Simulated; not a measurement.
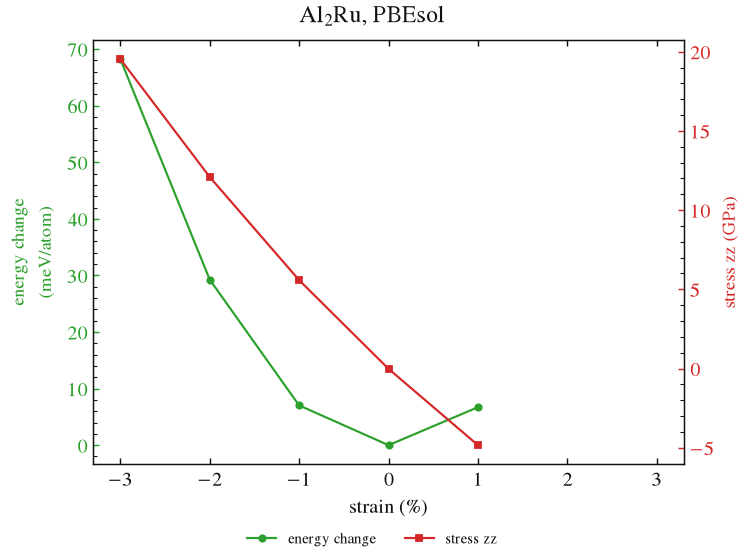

The picture above shows the energy change and stress zz against strain for Al₂Ru, space group I4/mmm (No. 139).

Cell as given: a = 3.121 Å, b = 3.121 Å, c = 8.423 Å, α = 90.00°, β = 90.00°, γ = 90.00°; 6 atoms.

Calculation: energy, stress and cell of a relaxed crystal along a series of strains, atoms and what the cell freedom names relaxed within the symmetry; stress is positive in compression; plane waves with PAW datasets, Γ-centred k mesh; energies extrapolated to zero smearing. Level: PBEsol, no spin polarisation.

wave cutoff 420 eV; k mesh 12×12×4; occupations Gaussian; smearing width 0.1 eV; strain kind isotropic; cell freedom cell held, all vectors scaled.

The points at strain 2 % and 3 % are left out of the plot. What values does the calculation give there?

| strain (%) | energy change (meV/atom) | stress zz (GPa) |
| --- | --- | --- |
| 2 | 25.80 | −8.96 |
| 3 | 56.03 | −12.45 |

Cost: 7 timed runs behind this (inputs of 6 atoms) needed 11 to 15 s of wall time each (median 13 s), on one thread of Intel Xeon 6975P-C (Granite Rapids) or Intel Xeon Platinum 8259CL (Skylake/Cascade Lake). The hosts were shared with other jobs. The program was a development build.
